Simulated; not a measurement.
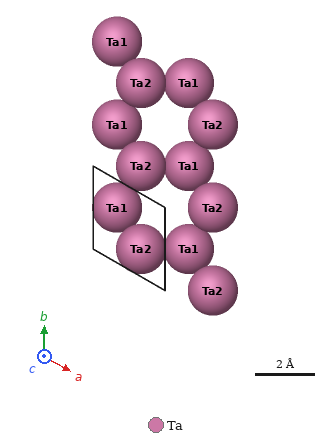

Fig. 1: The structure as given in the input (spheres-only view of the cell of the calculation, repeated 2 × 3 × 1, along the c axis; atoms are numbered from 1 in the order of the input).

# Ta: one change and its effect

System: Ta (P6₃/mmc, 2 atoms in the cell).
Method of the first run: Kohn-Sham DFT of a periodic cell, PBEsol, built-in PAW, no spin polarisation.

The structure derives from a Materials Project entry. Text and figures count atoms from 1; the logs count them from 0 in places.

Input, the first run:
```yaml
crystal:
  lattice:
    - [2.8411641924, 0.0, 0.0]
    - [-1.4205820962, 2.460520367, 0.0]
    - [0.0, 0.0, 5.0608102442]
  atoms:
    - { symbol: Ta, position: [0.3333333333, 0.6666666667, 0.25] }
    - { symbol: Ta, position: [0.6666666667, 0.3333333333, 0.75] }
hamiltonian:
  xc: pbesol
  pseudopotentials: { kind: paw }
kpoints:
  mp_grid: { grid: [11, 11, 5] }
scf:
  occupations: { method: fermi_dirac, width: 0.05 }
output:
  forces: true
  stress: true
  eigenvalues: true
```

Launched with:
```bash
dft run input.yaml --threads 2 --pin off --max-ram 5632MiB --backend cpu --events-out ev --progress --plain --runs-dir out
```

Hardware: 2 threads of Intel Xeon @ 2.50GHz (Skylake/Cascade Lake), 189 GiB of memory available, shared host.

Output, shortened to warnings, some set-up lines, iterations and results (the first run):
```
Basis set: ecut = 420 eV, 701 PW (Γ), exchange–correlation on 40×40×72 points (8 copies of the dense FFT grid, shifted against one another)
Symmetry: 24 space group operations
k-points: 48 of 605
Initial density: superposition of atomic densities (neutral atoms: chi_scale 0, normalization atom), corrected by the library's trained network
[...]
SCF iter   1: F=—  HF=-19612.420751 eV  |F-HF|=—  |Δ(HF+E_count)|=         —  Δρ=6.72e-3  dr2=1.17e-2  ethr=1.77e-3  ⟨swp⟩=5.6  Hψ=3726  notcnv=0
SCF iter   2: F=—  HF=-19612.418298 eV  |F-HF|=—  |Δ(HF+E_count)|=   2.45e-3  Δρ=4.15e-3  dr2=5.10e-3  ethr=4.51e-5  ⟨swp⟩=1.3  Hψ=1242  notcnv=0
SCF iter   3: F=—  HF=-19612.416681 eV  |F-HF|=—  |Δ(HF+E_count)|=   1.62e-3  Δρ=4.55e-4  dr2=3.51e-5  ethr=1.96e-5  ⟨swp⟩=2.0  Hψ=1014  notcnv=0
SCF iter   4: F=—  HF=-19612.416684 eV  |F-HF|=—  |Δ(HF+E_count)|=   3.39e-6  Δρ=1.16e-4  dr2=1.97e-6  ethr=1.35e-7  ⟨swp⟩=2.5  Hψ=1432  notcnv=0
SCF iter   5: F=-19612.416684 eV  HF=-19612.416684 eV  |F-HF|=1.66e-8  |Δ(HF+E_count)|=   5.39e-8  Δρ=1.87e-5  dr2=6.19e-8  ethr=7.56e-9  ⟨swp⟩=1.2  Hψ=833  notcnv=0
SCF iter   6: F=-19612.416684 eV  HF=-19612.416684 eV  |F-HF|=9.57e-10  |Δ(HF+E_count)|=   1.05e-8  Δρ=3.45e-6  dr2=2.39e-9  ethr=2.38e-10  ⟨swp⟩=2.6  Hψ=2707  notcnv=0
SCF 1 converged in 6 iterations: F = -19612.416684 eV  dr2 = 2.39e-9
SCF converged after 6 iterations
Free energy (F): -19612.416684 eV
Harris-Foulkes:  -19612.416684 eV  (|F-HF|=9.57e-10)
Internal energy: -19612.400789 eV  (E = F + TS)
E sigma→0 (E₀):  -19612.408736 eV
Entropy (-TS):   -0.015895 eV (-7.947 meV/atom)
Fermi energy:    19.313292 eV
--- Per-component energies (eV) ---
  E_band       = -198.992739
  E_kinetic    = 734.386168
  E_local      = -1087.276815  (includes V_loc(G=0)·N_el)
  E_nonlocal   = 35.882057
  E_hartree    = 378.451102
  E_xc         = -434.474883
  E_vxc        = -408.288604  (∫ρ·V_xc dr)
  E_paw        = -16545.379372  (= ΣΔE_a)
  E_vpaw       = -230.597435  (= ΣTr[D̂ρ^β])
  E_aug_tail   = 0.000273  (compensation charges beyond the density's cutoff)
  E_ewald      = -2694.416611
  E_core_change = 0.427293  (= ΣΔE_core)
  E_smearing   = -0.015895  (= −TS)
  E_closure    = 0.000000  (closes the sum)
  Σ components = -19612.416684   (vs F -19612.416684, Δ=0.00e0)
--- Forces (eV/Å), atoms counted from 1 ---
  atom   1  Ta    -0.00000000     0.00000000     0.00000000
  atom   2  Ta     0.00000000    -0.00000000    -0.00000000
  max |Σ_I F_I| component: 1.39e-17 eV/Å
--- Stress (GPa, compression-positive) ---
        4.709425       0.000000      -0.000000
        0.000000       4.709425       0.000000
       -0.000000       0.000000       5.299637
  P = ⅓ Tr σ = 4.9062 GPa (49.062 kbar)
```

The second run used a changed input.

The two runs side by side:

| quantity | the first run | the second run |
| --- | --- | --- |
| outcome | converged | converged |
| free energy per atom (eV) | −9806.2083 | −9682.3166 |
| energy per atom, smearing taken to zero (eV) | −9806.2044 | −9682.3128 |
| gap on the mesh (eV) | 0.00 | 0.00 |
| pressure (GPa) | 4.91 | −0.28 |
| largest force (eV/Å) | 0.000 | 0.000 |
| SCF iterations | 6 | 6 |
| irreducible k-points | 48 | 48 |
| plane waves at Γ | 701 | 701 |
| wall time (shared host) | 5.2 s | 5.1 s |

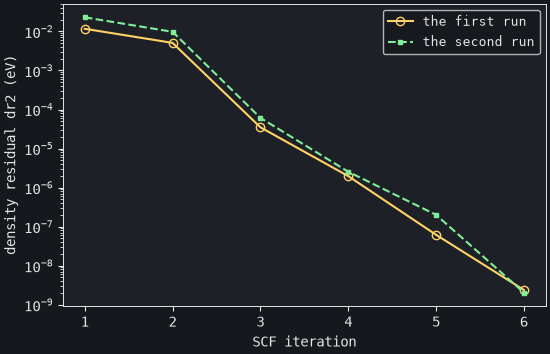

Fig. 2: Convergence of the two runs: density residual dr2 against the SCF iteration. The first run takes 6 iterations in all, and the second run takes 6.

Which change of the input explains these differences?

The change (lines with − go, lines with + come):
```diff
-  xc: pbesol
+  xc: lda
```

The total energies belong to different methods, so their difference says nothing on which is more stable or more accurate. The pressure goes from 4.91 to −0.28 GPa. The functional changes from PBEsol to LDA. Along LDA, PBEsol, PBE and RPBE the binding weakens and the preferred volume grows, so the same cell is under more pressure with the later ones. The number of SCF iterations is the same.

Output, shortened to warnings, some set-up lines, iterations and results (the second run):
```
Basis set: ecut = 420 eV, 701 PW (Γ)
Symmetry: 24 space group operations
k-points: 48 of 605
Initial density: superposition of atomic densities (neutral atoms: chi_scale 0, normalization atom), corrected by the library's trained network
[...]
SCF iter   1: F=—  HF=-19364.641667 eV  |F-HF|=—  |Δ(HF+E_count)|=         —  Δρ=8.63e-3  dr2=2.30e-2  ethr=1.77e-3  ⟨swp⟩=5.6  Hψ=3782  notcnv=0
SCF iter   2: F=—  HF=-19364.636625 eV  |F-HF|=—  |Δ(HF+E_count)|=   5.04e-3  Δρ=5.43e-3  dr2=9.79e-3  ethr=8.83e-5  ⟨swp⟩=1.0  Hψ=1201  notcnv=0
SCF iter   3: F=—  HF=-19364.633278 eV  |F-HF|=—  |Δ(HF+E_count)|=   3.35e-3  Δρ=5.47e-4  dr2=6.12e-5  ethr=3.77e-5  ⟨swp⟩=2.0  Hψ=1047  notcnv=0
SCF iter   4: F=—  HF=-19364.633256 eV  |F-HF|=—  |Δ(HF+E_count)|=   2.23e-5  Δρ=1.19e-4  dr2=2.55e-6  ethr=2.35e-7  ⟨swp⟩=2.5  Hψ=1532  notcnv=0
SCF iter   5: F=—  HF=-19364.633255 eV  |F-HF|=—  |Δ(HF+E_count)|=   4.08e-7  Δρ=3.26e-5  dr2=2.01e-7  ethr=9.81e-9  ⟨swp⟩=2.0  Hψ=1039  notcnv=0
SCF iter   6: F=-19364.633255 eV  HF=-19364.633255 eV  |F-HF|=6.58e-10  |Δ(HF+E_count)|=   4.34e-8  Δρ=3.39e-6  dr2=2.05e-9  ethr=3.85e-10  ⟨swp⟩=5.1  Hψ=3255  notcnv=0
SCF 1 converged in 6 iterations: F = -19364.633255 eV  dr2 = 2.05e-9
SCF converged after 6 iterations
Free energy (F): -19364.633255 eV
Harris-Foulkes:  -19364.633255 eV  (|F-HF|=6.58e-10)
Internal energy: -19364.617876 eV  (E = F + TS)
E sigma→0 (E₀):  -19364.625566 eV
Entropy (-TS):   -0.015379 eV (-7.690 meV/atom)
Fermi energy:    19.122115 eV
--- Per-component energies (eV) ---
  E_band       = -203.954865
  E_kinetic    = 734.863160
  E_local      = -1094.862648  (includes V_loc(G=0)·N_el)
  E_nonlocal   = 41.964590
  E_hartree    = 379.633967
  E_xc         = -434.239014
  E_vxc        = -408.871286  (∫ρ·V_xc dr)
  E_paw        = -16298.079402  (= ΣΔE_a)
  E_vpaw       = -236.317073  (= ΣTr[D̂ρ^β])
  E_aug_tail   = 0.000276  (compensation charges beyond the density's cutoff)
  E_ewald      = -2694.416611
  E_core_change = 0.517806  (= ΣΔE_core)
  E_smearing   = -0.015379  (= −TS)
  E_closure    = -0.000000  (closes the sum)
  Σ components = -19364.633255   (vs F -19364.633255, Δ=0.00e0)
--- Forces (eV/Å), atoms counted from 1 ---
  atom   1  Ta    -0.00000000     0.00000000     0.00000000
  atom   2  Ta     0.00000000    -0.00000000    -0.00000000
  max |Σ_I F_I| component: 4.63e-18 eV/Å
--- Stress (GPa, compression-positive) ---
       -0.868470      -0.000000      -0.000000
       -0.000000      -0.868470       0.000000
       -0.000000       0.000000       0.895330
  P = ⅓ Tr σ = -0.2805 GPa (-2.805 kbar)
```

For both runs: Spin–orbit coupling is left out, which matters for Ta.
